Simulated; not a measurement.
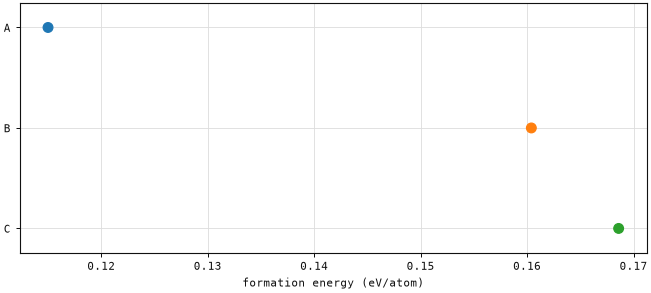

The picture above shows the formation energies of the crystals made by putting other elements on the sites of P for P, space group Pmna (No. 53). The labels are replaced by letters. In alphabetical order the cases are: As; Bi; Sb.

The given structure:
```xyz
4
Lattice="3.2844 0.0000 0.0000 0.0000 34.8747 0.0000 0.0000 0.0000 4.4369" Properties=species:S:1:pos:R:3 pbc="T T T"
P     0.0000   33.8180    2.5849
P     0.0000    1.0567    1.8520
P     1.6422    1.0567    0.3665
P     1.6422   33.8180    4.0704
```

Method: elements put in turn on all sites of one element of the given relaxed cell, each crystal relaxed again keeping its symmetry; energy over elements is per atom, over the elements' standard states; plane waves with PAW datasets, Γ-centred k mesh; energies extrapolated to zero smearing. Level: PBEsol, no spin polarisation.

- wave cutoff: 420 eV

> Which letter stands for which element in place of P?

A: As (0.1150 eV/atom); B: Sb (0.1604 eV/atom); C: Bi (0.1686 eV/atom).

Note: a crossing between the sampled k points may be missed.

Cost: 4 timed runs behind this (PBEsol cell relaxation; inputs of 4 atoms) took 32 s to 6.5 min of wall time each, on 1 to 2 threads of Arm Neoverse V2 or Intel Xeon Platinum 8488C (Sapphire Rapids). The hosts were shared, and the program was a development build.
